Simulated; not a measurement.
Consider this structure.

```
CELL_PARAMETERS angstrom
3.85409 0.00000 0.00000
0.00000 13.06226 0.00000
0.00000 0.00000 5.45050
ATOMIC_POSITIONS crystal
Ga 0.00000 0.36882 0.00000
Ga 0.50000 0.63118 0.50000
Ga 0.00000 0.77871 0.00000
Ga 0.50000 0.92624 0.50000
Ga 0.00000 0.07376 0.00000
Ga 0.50000 0.22129 0.50000
P 0.00000 0.92624 0.25000
P 0.50000 0.07376 0.75000
P 0.00000 0.22129 0.25000
P 0.50000 0.36882 0.75000
P 0.00000 0.63118 0.25000
P 0.50000 0.77871 0.75000
```

**Characterise the structure given above.**

The compound is GaP. Space group Pmn2_1 (No. 31), lattice primitive orthorhombic. With Z = 6, the cell contains 6 Ga, 6 P. Ga takes three kinds of site: 2a with three P in a trigonal pyramidal arrangement at 2.36 Å; 2a with four P in a tetrahedral arrangement at 2.36 Å; 2a with four P in a tetrahedral arrangement at 2.36 Å. P takes three kinds of site: 2a with four Ga in a tetrahedral arrangement at 2.36 Å; 2a with four Ga in a tetrahedral arrangement at 2.36 Å; 2a with three Ga in a trigonal pyramidal arrangement at 2.36 Å. The contacts within bonding distance build GaP layers parallel to (010).

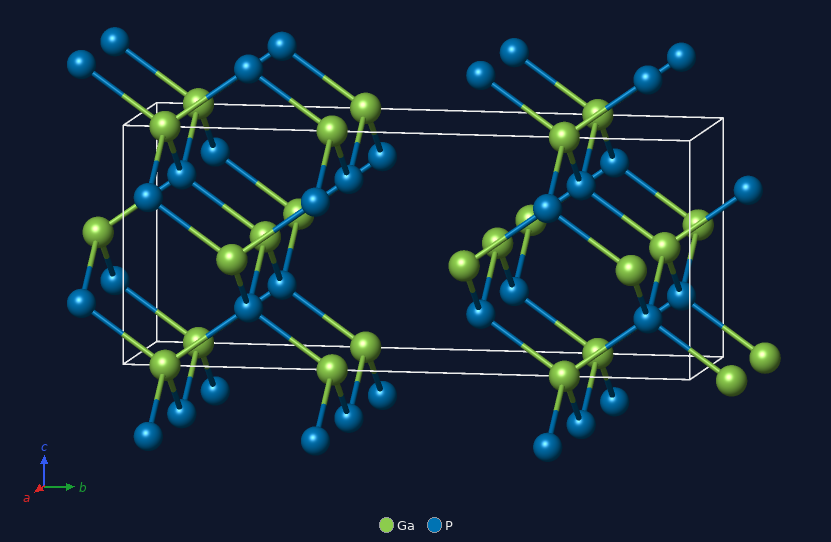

A ball-and-stick rendering, viewed slightly off an axis. The frame is the conventional unit cell; atoms at its boundary are shown with their periodic copies. Bonds that leave the box are completed with the atoms at their other ends.

Its origin is a structure as deposited in the Crystallography Open Database. The crystal was then opened or pressed together across a cut. A calculation with the program used it as input.

At this level of theory the run's own cell isn't at rest (forces up to 1.6 eV/Å), so its distances can differ from those at equilibrium, the more so the softer the solid.

The PBE single point behind this (12 atoms in its input) took 7 s (wall time) on 2 threads of AMD EPYC 9R45 (Zen 5), with a peak memory of 0.75 GiB. The command was `dft run input.yaml --threads 2 --pin off --max-ram 5120MiB --backend cpu --events-out ev --progress --plain --runs-dir out`. The host was shared, so the time is rough. The program was a development build.
